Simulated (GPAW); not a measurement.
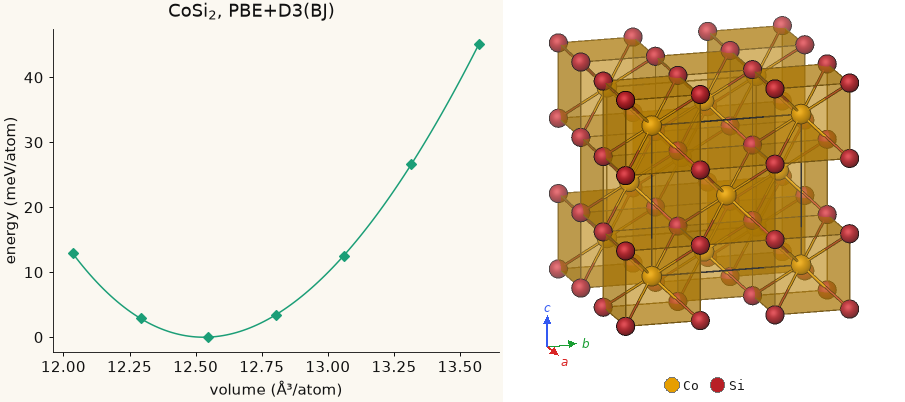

The picture above shows the energy against volume for CoSi₂, space group Fm-3m (No. 225). The conventional cell is drawn beside the plot.

The given structure:
```cif
data_structure
_symmetry_space_group_name_H-M 'P 1'
_symmetry_Int_Tables_number 1
_cell_length_a 3.7873
_cell_length_b 3.7873
_cell_length_c 3.7873
_cell_angle_alpha 60.000
_cell_angle_beta 60.000
_cell_angle_gamma 60.000
_cell_volume 38.41
loop_
_atom_site_label
_atom_site_type_symbol
_atom_site_fract_x
_atom_site_fract_y
_atom_site_fract_z
_atom_site_occupancy
Co1 Co 0.00000 0.00000 0.00000 1
Si1 Si 0.75000 0.75000 0.75000 1
Si2 Si 0.25000 0.25000 0.25000 1
```

Computed with GPAW 26.7.0: PAW DFT in plane waves, on a grid or in atomic orbitals, collinear spins; energies at scaled volumes of the given cell, shape and fractions fixed, counted from the fit's minimum, third-order Birch-Murnaghan fit. Level: PBE with D3(BJ), collinear spin.

| setting | value |
| --- | --- |
| k mesh | 7×7×7 |
| occupations | Fermi–Dirac |
| smearing width | 0.05 eV |
| potentials | GPAW PAW data sets (gpaw data 1.2.1) |
| wave cutoff | 600 eV |
| program settings | basis pw |

From this curve and the settings, what does the calculation give for the pressure at the same points?

The pressure falls from 8.11 GPa at volume 12.04 Å³/atom to −13.34 GPa at 13.57 Å³/atom, and changes sign near 12.50 Å³/atom.

| volume (Å³/atom) | pressure (GPa) |
| --- | --- |
| 12.04 | 8.11 |
| 12.29 | 3.44 |
| 12.55 | −0.73 |
| 12.80 | −4.45 |
| 13.06 | −7.77 |
| 13.32 | −10.72 |
| 13.57 | −13.34 |

Cost: the PBE+D3(BJ) equation of state behind this (3 atoms in its input) took 3.6 min on one thread of Arm Neoverse V1. The host was shared, so the time is rough.
